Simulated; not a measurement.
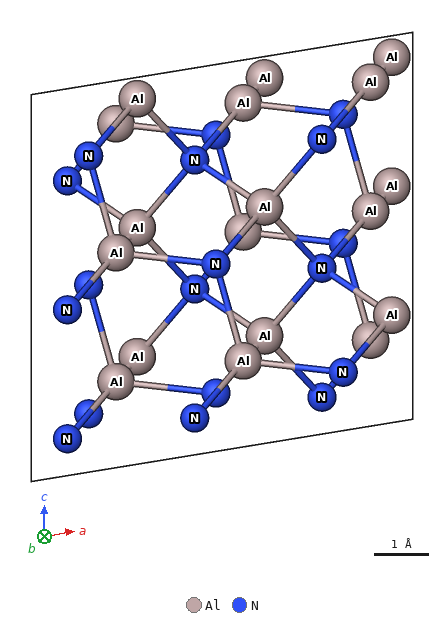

**Figure 1.** The input geometry (ball-and-stick view of the cell of the calculation, along the b axis). Near neighbours in the crystal (not all of them lie inside the picture): Al has 4 N at 1.90 to 1.91 Å; N has 4 Al at 1.90 to 1.91 Å.

Run report: AlN, single-point calculation

System: AlN (P6₃mc, 36 atoms in the cell).
Method: DFT PBE, scalar-relativistic, plane waves, PAW, no spin polarisation.

The structure derives from a Materials Project entry. It belongs to a series of runs on one base structure; here: the perfect crystal in a cell of 36 atoms.

### Output
```
Engine: dft, aarch64-unknown-linux-gnu
Pseudopotentials: kind: paw
Pseudopotential: Al, paw, valence charge 3, recommended cutoff 420 eV (normal), Al.paw
Pseudopotential: N, paw, valence charge 5, recommended cutoff 420 eV (normal), N.paw
Functional definition: PBE
  parameter kappa = 0.804
  parameter beta = 0.06672455060314922
  exchange = pbe_x(kappa = kappa, mu = beta*pi^2/3)
  correlation = pbe_c(beta = beta)
Crystal: 36 atoms, lattice volume = 383.222 Å³
Basis set: ecut = 420 eV, 7511 PW (Γ), exchange–correlation on 100×100×100 points (8 copies of the dense FFT grid, shifted against one another)
Bands: 108, of which v1, the nominal top of the filled ones, is band 72 counted from 1 (71 counted from 0)
Symmetry: 54 space group operations
Space group: P63mc (ITA 186), of the structure as read, at distance tolerance 7.3e-5 Å
k-points: 2 of 8 (time reversal used)
Non-local potential: Al, projectors of the file, l = 0: 2, l = 1: 2, l = 2: 1
Non-local potential: N, projectors of the file, l = 0: 2, l = 1: 2, l = 2: 1
PAW form: soft (Blöchl's): semilocal exchange-correlation on the pseudo side does not see the compensation charge
PAW one-centre angular grid: Al, 110 points (default); XC on 64 Gauss nodes
PAW one-centre angular grid: N, 110 points (default); XC on 64 Gauss nodes
Initial density: superposition of atomic densities (neutral atoms: chi_scale 0, normalization atom), corrected by the library's trained network
Initial wavefunctions: pseudopotential atomic-orbital guess
Functional: x = pbe(κ = 0.804, μ = 0.2195149727645171), c = pbe(β = 0.06672455060314922)
SCF iter   1: F=—  HF=-16636.562453 eV  |F-HF|=—  |Δ(HF+E_count)|=         —  Δρ=7.67e-4  dr2=8.93e-4  ethr=1.77e-3  ⟨swp⟩=6.0  Hψ=964  notcnv=0  defer=16
preconditioner: auto → Resta (q_TF=auto, 2.318 Å⁻¹)  ε∞=4.1  [insulator: Δε(μ)=5.214 eV  Ē_g=12.982 eV  σ=0.020 eV  W_gap=1.00  n_scr=86 (ndim 8)  ℏωp=22.8 eV  f_vac=0.000  D(μ)=0.00/eV (n_scr^D=0)  ε∞_Penn≈4.1]
SCF iter   2: F=—  HF=-16636.562582 eV  |F-HF|=—  |Δ(HF+E_count)|=   1.28e-4  Δρ=4.29e-4  dr2=2.66e-4  ethr=6.20e-7  ⟨swp⟩=2.0  Hψ=394  notcnv=0  defer=44
SCF iter   3: F=—  HF=-16636.563431 eV  |F-HF|=—  |Δ(HF+E_count)|=   8.49e-4  Δρ=5.56e-5  dr2=6.95e-6  ethr=1.85e-7  ⟨swp⟩=2.0  Hψ=297  notcnv=0  defer=44
SCF iter   4: F=—  HF=-16636.563503 eV  |F-HF|=—  |Δ(HF+E_count)|=   7.12e-5  Δρ=2.09e-5  dr2=1.63e-6  ethr=4.83e-9  ⟨swp⟩=2.0  Hψ=297  notcnv=0  defer=44
SCF iter   5: F=—  HF=-16636.563503 eV  |F-HF|=—  |Δ(HF+E_count)|=   2.09e-7  Δρ=1.16e-5  dr2=3.82e-7  ethr=1.13e-9  ⟨swp⟩=2.0  Hψ=299  notcnv=0  defer=44
SCF iter   6: F=-16636.563503 eV  HF=-16636.563503 eV  |F-HF|=1.50e-9  |Δ(HF+E_count)|=   2.13e-8  Δρ=2.93e-6  dr2=2.20e-8  ethr=6.94e-11  ⟨swp⟩=17.0  Hψ=1577  notcnv=0
SCF 1 converged in 6 iterations: F = -16636.563503 eV  dr2 = 2.20e-8
  greatest PAW one-centre occupation: 0.787 electrons in one spin orbital (limit 2), on the N atom at site 26 (counted from 0), in its partial waves of l = 0
```

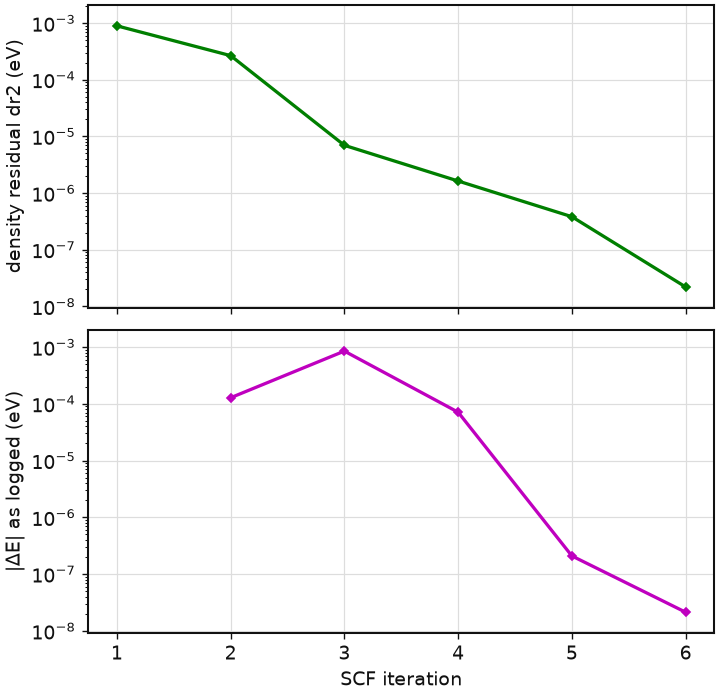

**Figure 2.** Convergence of the self-consistent field: density residual dr2 and size of the energy change against the SCF iteration. The residual falls at every step.

```
SCF converged after 6 iterations
Free energy (F): -16636.563503 eV
Harris-Foulkes:  -16636.563503 eV  (|F-HF|=1.50e-9)
Internal energy: -16636.563503 eV  (E = F + TS)
E sigma→0 (E₀):  -16636.563503 eV
Fermi energy:    9.339762 eV
--- Per-component energies (eV) ---
  E_band       = 250.793558
  E_kinetic    = 2855.969143
  E_local      = -4064.602261  (includes V_loc(G=0)·N_el)
  E_nonlocal   = 994.546471
  E_hartree    = 1409.872528
  E_xc         = -1829.262272
  E_vxc        = -1938.435829  (∫ρ·V_xc dr)
  E_paw        = -10710.615469  (= ΣΔE_a)
  E_vpaw       = -416.423178  (= ΣTr[D̂ρ^β])
  E_aug_tail   = 0.001758  (compensation charges beyond the density's cutoff)
  E_ewald      = -5292.473402
  E_smearing   = -0.000000  (= −TS)
  E_closure    = -0.000000  (closes the sum)
  Σ components = -16636.563503   (vs F -16636.563503, Δ=0.00e0)
--- Forces (eV/Å), atoms counted from 1 ---
  atom   1  Al     0.00000000    -0.00000000    -0.00133466
  atom   2  Al     0.00000000    -0.00000000    -0.00133466
  atom   3  Al     0.00000000    -0.00000000    -0.00133466
  atom   4  Al     0.00000000    -0.00000000    -0.00133466
  atom   5  Al     0.00000000    -0.00000000    -0.00133466
  atom   6  Al     0.00000000    -0.00000000    -0.00133466
  atom   7  Al     0.00000000    -0.00000000    -0.00133466
  atom   8  Al     0.00000000    -0.00000000    -0.00133466
  atom   9  Al    -0.00000000    -0.00000000    -0.00133466
  atom  10  Al     0.00000000    -0.00000000    -0.00199169
  atom  11  Al     0.00000000    -0.00000000    -0.00199169
  atom  12  Al     0.00000000    -0.00000000    -0.00199169
  atom  13  Al     0.00000000    -0.00000000    -0.00199169
  atom  14  Al     0.00000000    -0.00000000    -0.00199169
  atom  15  Al    -0.00000000    -0.00000000    -0.00199169
  atom  16  Al    -0.00000000    -0.00000000    -0.00199169
  atom  17  Al     0.00000000    -0.00000000    -0.00199169
  atom  18  Al    -0.00000000    -0.00000000    -0.00199169
  atom  19  N      0.00000000     0.00000000     0.00246755
  atom  20  N      0.00000000     0.00000000     0.00246755
  atom  21  N      0.00000000     0.00000000     0.00246755
  atom  22  N      0.00000000     0.00000000     0.00246755
  atom  23  N     -0.00000000     0.00000000     0.00246755
  atom  24  N      0.00000000     0.00000000     0.00246755
  atom  25  N      0.00000000     0.00000000     0.00246755
  atom  26  N      0.00000000     0.00000000     0.00246755
  atom  27  N     -0.00000000     0.00000000     0.00246755
  atom  28  N      0.00000000     0.00000000     0.00084904
  atom  29  N      0.00000000     0.00000000     0.00084904
  atom  30  N      0.00000000     0.00000000     0.00084904
  atom  31  N     -0.00000000     0.00000000     0.00084904
  atom  32  N     -0.00000000     0.00000000     0.00084904
  atom  33  N      0.00000000     0.00000000     0.00084904
  atom  34  N      0.00000000     0.00000000     0.00084904
  atom  35  N      0.00000000     0.00000000     0.00084904
  atom  36  N     -0.00000000     0.00000000     0.00084904
  max |Σ_I F_I| component: 8.78e-5 eV/Å
--- Stress (GPa, compression-positive) ---
        0.016355       0.000000       0.000000
        0.000000       0.016355      -0.000000
       -0.000000      -0.000000       0.013440
  P = ⅓ Tr σ = 0.0154 GPa (0.154 kbar)
--- Band table (eV) ---
  k-point 0: bands = ["-7.8806", "-6.8815", "-6.8815", "-6.8815", "-6.4490", "-6.4420", "-6.4420", "-6.4420", "-6.0890", "-6.0890", "-6.0890", "-5.6647", "-5.6647", "-5.6646", "-5.6646", "-5.5538", "-5.5538", "-5.5538", "1.8235", "2.1045", "2.1045", "2.1045", "2.2865", "2.2865", "2.2865", "2.4643", "2.4643", "2.4643", "2.4766", "2.4766", "2.5611", "2.5611", "2.5611", "2.5611", "2.8606", "2.8606", "2.8606", "3.6224", "3.6224", "3.6224", "4.0589", "4.0589", "4.9519", "4.9519", "4.9519", "5.1557", "5.1557", "5.1557", "5.4857", "5.4857", "5.4857", "5.4857", "5.5516", "5.5516", "5.5516", "5.7413", "5.7862", "5.7862", "5.7862", "5.8746", "5.8746", "5.8746", "6.1191", "6.1191", "6.1191", "6.1908", "6.1908", "6.3767", "6.3767", "6.3767", "6.6433", "6.6433", "11.9482", "12.5578", "12.5578", "12.5578", "12.8113", "12.8113", "12.9823", "12.9823", "12.9823", "13.0874", "13.0874", "13.0874", "13.5614", "13.5614", "13.5614", "13.5712", "14.9312", "14.9312", "14.9312", "15.0695", "15.0695", "15.4765", "15.4765", "15.4765", "15.4765", "16.0645", "16.0645", "16.0645", "16.6970", "16.6970", "16.6970", "17.0666", "17.0713", "17.0713", "17.0713", "17.9513"]
  k-point 1: bands = ["-7.7479", "-7.1884", "-6.9697", "-6.9697", "-6.7091", "-6.2573", "-6.2573", "-6.0933", "-5.9655", "-5.9655", "-5.8965", "-5.8697", "-5.8697", "-5.7551", "-5.7551", "-5.6119", "-5.4820", "-5.4820", "1.3420", "1.5324", "1.7834", "1.7834", "2.0143", "2.0143", "2.0252", "2.0252", "2.1632", "2.3217", "2.3217", "2.9254", "2.9254", "2.9716", "3.3931", "3.3931", "3.6706", "3.6706", "3.9459", "4.1695", "4.1695", "4.2127", "4.2127", "4.2642", "4.2642", "4.4183", "4.5954", "4.5954", "4.7200", "5.0564", "5.0564", "5.0635", "5.3929", "5.4042", "5.4151", "5.4151", "5.6005", "5.6005", "5.6509", "5.6509", "5.7319", "5.7661", "5.8308", "5.8308", "5.9065", "6.0228", "6.0396", "6.1385", "6.1385", "6.2820", "6.4037", "6.4037", "6.6423", "6.7312", "11.9583", "12.3197", "12.6960", "12.6960", "12.7915", "12.8869", "12.8869", "13.3719", "13.4045", "13.4045", "13.4182", "13.4182", "14.0806", "14.0806", "14.0991", "14.1267", "14.1267", "14.5380", "15.4864", "15.4864", "15.7530", "15.7530", "15.8865", "15.8865", "15.9063", "15.9793", "16.0991", "16.0991", "16.1425", "16.2430", "16.3660", "16.3660", "16.4100", "16.6053", "16.7723", "16.7723"]
```

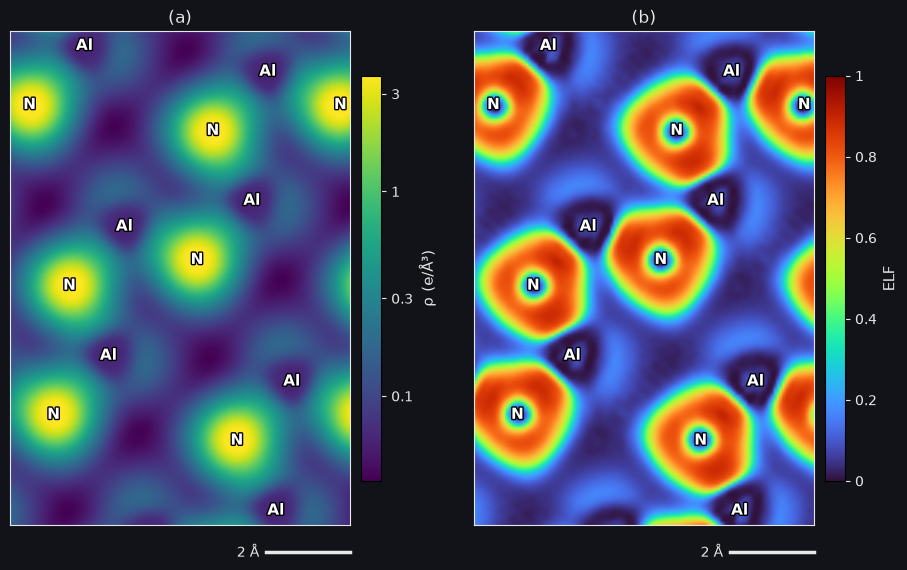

**Figure 3.** (a) valence charge density (pseudo); (b) ELF on the (11̄0) plane of the calculation cell. Away from the nuclei the density in this plane falls to 0.04 e/Å³ at its lowest. The plotted fields are those of the smooth pseudo-waves, so they aren't physical inside the PAW spheres.

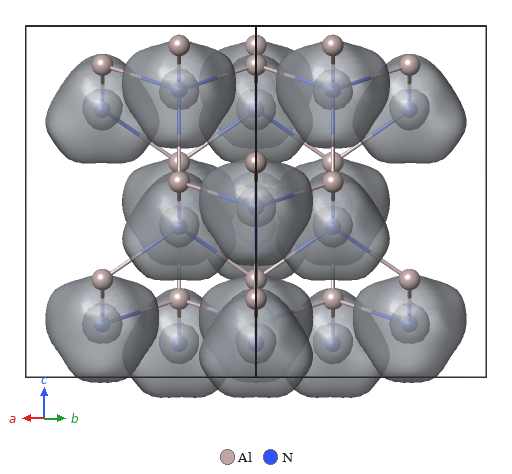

**Figure 4.** Isosurface of the ELF at 0.65 (grey), seen along [110]. Only the valence region is drawn (cores and ρ < 0.01 e/Å³ removed). Sticks mark near contacts. The outline is the calculation cell. Profiles from the grid: Al–N (1.90 Å): the ELF is about 0.85 at the midpoint.

This output came from the following input.

### Input
```yaml
crystal:
  lattice:
    - [4.6953054387, -2.710835859, -5.0180193796]
    - [-4.6953054387, -2.710835859, -5.0180193796]
    - [0.0, 5.4216717179, -5.0180193796]
  atoms:
    - { symbol: Al, position: [0.2780327949, 0.2780327949, 0.9446994615] }
    - { symbol: Al, position: [0.9446994615, 0.2780327949, 0.2780327949] }
    - { symbol: Al, position: [0.6113661282, 0.9446994615, 0.9446994615] }
    - { symbol: Al, position: [0.6113661282, 0.2780327949, 0.6113661282] }
    - { symbol: Al, position: [0.2780327949, 0.9446994615, 0.2780327949] }
    - { symbol: Al, position: [0.9446994615, 0.6113661282, 0.9446994615] }
    - { symbol: Al, position: [0.9446994615, 0.9446994615, 0.6113661282] }
    - { symbol: Al, position: [0.6113661282, 0.6113661282, 0.2780327949] }
    - { symbol: Al, position: [0.2780327949, 0.6113661282, 0.6113661282] }
    - { symbol: Al, position: [0.889143906, 0.2224772393, 0.889143906] }
    - { symbol: Al, position: [0.5558105727, 0.2224772393, 0.2224772393] }
    - { symbol: Al, position: [0.2224772393, 0.889143906, 0.889143906] }
    - { symbol: Al, position: [0.2224772393, 0.2224772393, 0.5558105727] }
    - { symbol: Al, position: [0.889143906, 0.889143906, 0.2224772393] }
    - { symbol: Al, position: [0.5558105727, 0.5558105727, 0.889143906] }
    - { symbol: Al, position: [0.5558105727, 0.889143906, 0.5558105727] }
    - { symbol: Al, position: [0.2224772393, 0.5558105727, 0.2224772393] }
    - { symbol: Al, position: [0.889143906, 0.5558105727, 0.5558105727] }
    - { symbol: "N", position: [0.150856094, 0.150856094, 0.8175227607] }
    - { symbol: "N", position: [0.8175227607, 0.150856094, 0.150856094] }
    - { symbol: "N", position: [0.4841894273, 0.8175227607, 0.8175227607] }
    - { symbol: "N", position: [0.4841894273, 0.150856094, 0.4841894273] }
    - { symbol: "N", position: [0.150856094, 0.8175227607, 0.150856094] }
    - { symbol: "N", position: [0.8175227607, 0.4841894273, 0.8175227607] }
    - { symbol: "N", position: [0.8175227607, 0.8175227607, 0.4841894273] }
    - { symbol: "N", position: [0.4841894273, 0.4841894273, 0.150856094] }
    - { symbol: "N", position: [0.150856094, 0.4841894273, 0.4841894273] }
    - { symbol: "N", position: [0.0953005385, 0.4286338718, 0.0953005385] }
    - { symbol: "N", position: [0.7619672051, 0.4286338718, 0.4286338718] }
    - { symbol: "N", position: [0.4286338718, 0.0953005385, 0.0953005385] }
    - { symbol: "N", position: [0.4286338718, 0.4286338718, 0.7619672051] }
    - { symbol: "N", position: [0.0953005385, 0.0953005385, 0.4286338718] }
    - { symbol: "N", position: [0.7619672051, 0.7619672051, 0.0953005385] }
    - { symbol: "N", position: [0.7619672051, 0.0953005385, 0.7619672051] }
    - { symbol: "N", position: [0.4286338718, 0.7619672051, 0.4286338718] }
    - { symbol: "N", position: [0.0953005385, 0.7619672051, 0.7619672051] }
basis:
  ecutwfc: 420
  xc_grid: 2
kpoints:
  mp_grid: { grid: [2, 2, 2], shift: [0.5, 0.5, 0.5] }
hamiltonian:
  xc: pbe
scf:
  occupations: { method: gaussian, width: 0.02 }
output:
  forces: true
  stress: true
  eigenvalues: true
  write_density: true
  write_potential: true
  elf: true
  volumetric_format: npy
```

Launched with:
```bash
dft run input.yaml --threads 8 --pin off --max-ram 16384MiB --backend cpu --events-out ev --progress --plain --runs-dir out
```

### Summary

- outcome: converged
- space group (tolerance 0.01 Å): P6₃mc (186)
- electrons treated: 144
- free energy: −16636.5635 eV
- Fermi energy: 9.340 eV
- gap on the k-point mesh: 5.22 eV
- pressure: 0.02 GPa
- largest force (length of the vector): 0.002 eV/Å
- hardware: 8 threads of Arm Neoverse V1, 24 GiB of memory available, shared host
- wall time: 2.8 s (CPU time 16 s)
- peak memory: 0.7 GiB
